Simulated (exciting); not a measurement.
**Y: 7 runs along one coordinate**

System: Y (1 atom in the cell).
Method: Kohn-Sham DFT of a periodic cell, PBEsol, all-electron LAPW+lo, shipped species files, no spin polarisation (exciting sodium).

The 7 runs differ only in the geometry, by an even scaling of the cell at fixed fractional positions. The structure derives from a Materials Project entry.

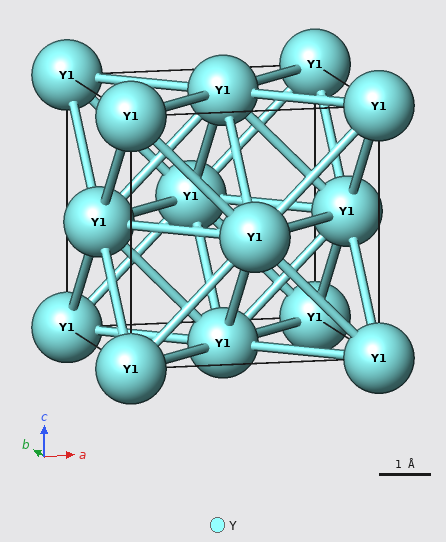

Figure 1. The structure of run 4 (ball-and-stick view of the cell 4 times as large as that of the calculation, set on its symmetry axes, seen slightly off an axis; atoms are numbered from 1 in the order of the input). An atom can appear more than once, as a periodic image.

### Input of run 4
```
<input>
  <title>Y</title>
  <structure speciespath="./" tshift="false">
    <crystal scale="1">
      <basevect>0.000000000000 4.822564178161 4.822564178161</basevect>
      <basevect>4.822564178161 0.000000000000 4.822564178161</basevect>
      <basevect>4.822564178161 4.822564178161 0.000000000000</basevect>
    </crystal>
    <species speciesfile="Y.xml" rmt="2.3">
      <atom coord="0.000000000000 0.000000000000 0.000000000000"/>
    </species>
  </structure>
  <groundstate do="fromscratch" ngridk="9 9 9" rgkmax="9" gmaxvr="14" lmaxapw="10" lmaxmat="10" lmaxvr="8" xctype="GGA_PBE_SOL" stype="Fermi Dirac" swidth="0.00183747" nempty="12" ValenceRelativity="iora*" epsengy="1e-05" epspot="1e-05" maxscl="60" tforce="true" outputlevel="normal"/>
</input>
```

Command:
```bash
OMP_NUM_THREADS=1 exciting_smp
```

Lattice vectors (Å) and fractional positions of run 4:
```
   0.000000    2.551991    2.551991
   2.551991    0.000000    2.551991
   2.551991    2.551991    0.000000
Y   0.000000  0.000000  0.000000
```

Run 3 has the same physical settings and fractional positions; its lattice vectors (Å) are:
```
   0.000000    2.534863    2.534863
   2.534863    0.000000    2.534863
   2.534863    2.534863    0.000000
```

### Results, with one run withheld

| run | volume per atom (Å³) | free energy per atom, from the lowest run given (meV) |
| --- | --- | --- |
| 1 | 31.246 | 0.00 |
| 2 | 31.911 | 3.67 |
| 3 | 32.576 | ? |
| 4 | 33.240 | 20.25 |
| 5 | 33.905 | 32.76 |
| 6 | 34.570 | 47.76 |
| 7 | 35.235 | 65.06 |

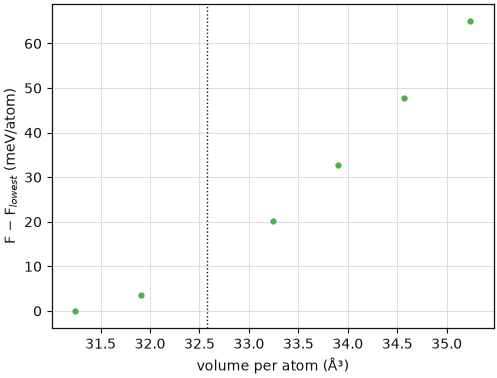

Figure 2. Free energy per atom of the runs given; the dotted line marks run 3.

What should run 3 give?

A cubic polynomial in V^(−2/3) (the Birch–Murnaghan form), fitted to the 6 runs given, misses them by at most 0.01 meV per atom. With x = V^(−2/3) − 0.09661 Å⁻², it reads F = 21.312 − 8879.9 x + 9.2924e+05 x² − 5.6084e+06 x³ (meV per atom). At run 3 it gives 10.50 meV per atom, and the run itself gives 10.56. The fit has no minimum inside this range.

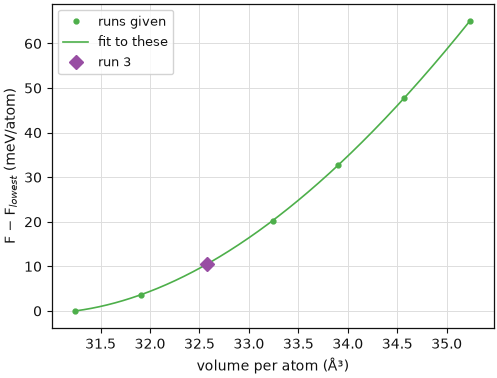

Figure 3. The fit and the withheld run.

### Some lines of the output (run 3)
```
[...]
 Total energy                               :     -3383.74440195
 Fermi energy                               :         0.25938364
 DOS at Fermi energy (states/Ha/cell)       :        48.16749740
 Absolute change in total energy   (target) :  0.185311E-03  ( 0.100000E-04)
 Total energy                               :     -3383.74440064
 Fermi energy                               :         0.25938357
 DOS at Fermi energy (states/Ha/cell)       :        48.16759538
 Absolute change in total energy   (target) :  0.131594E-05  ( 0.100000E-04)
 Total energy                               :     -3383.74440128
 Fermi energy                               :         0.25938356
 DOS at Fermi energy (states/Ha/cell)       :        48.16758984
 Absolute change in total energy   (target) :  0.644162E-06  ( 0.100000E-04)
 Total energy                               :     -3383.74440114
 DOS at Fermi energy (states/Ha/cell)       :        48.16759201
```

Wall-clock times: PBEsol equation of state (6 runs), 26 to 31 s each; PBEsol single point, 31 s. They ran on one thread of Arm Neoverse V1. This isn't a like-for-like benchmark. The hosts were shared with other jobs.
